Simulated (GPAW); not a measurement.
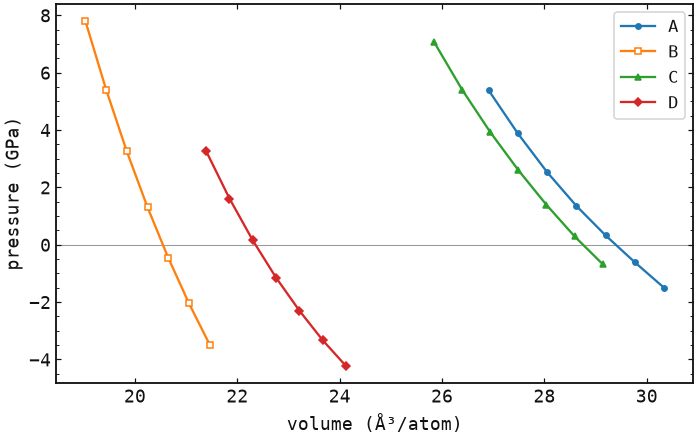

The plot gives the computed pressure against volume, with one curve for each compound, for AlP, GaSb, InAs and ZnSe (all in space group F-43m (No. 216)). The labels are replaced by letters.

Calculation (GPAW 26.7.0): PAW DFT in plane waves, on a grid or in atomic orbitals, no spin polarisation; energies at scaled volumes of the given cell, shape and fractions fixed, counted from the fit's minimum, third-order Birch-Murnaghan fit. Level: revPBE with D3.

```tsv
setting	value
occupations	Fermi–Dirac
smearing width	0.05 eV
potentials	GPAW PAW data sets (gpaw data 1.2.1)
wave cutoff	600 eV
```

Q: Which letter stands for which compound?

A: A: GaSb; B: AlP; C: InAs; D: ZnSe.

Time and hardware: 4 timed runs behind this (revPBE+D3 equation of state; inputs of 2 atoms) took 46 to 89 s of wall time each, on one thread of Arm Neoverse V1 or Intel Xeon Platinum 8488C (Sapphire Rapids). The hosts were shared with other jobs.
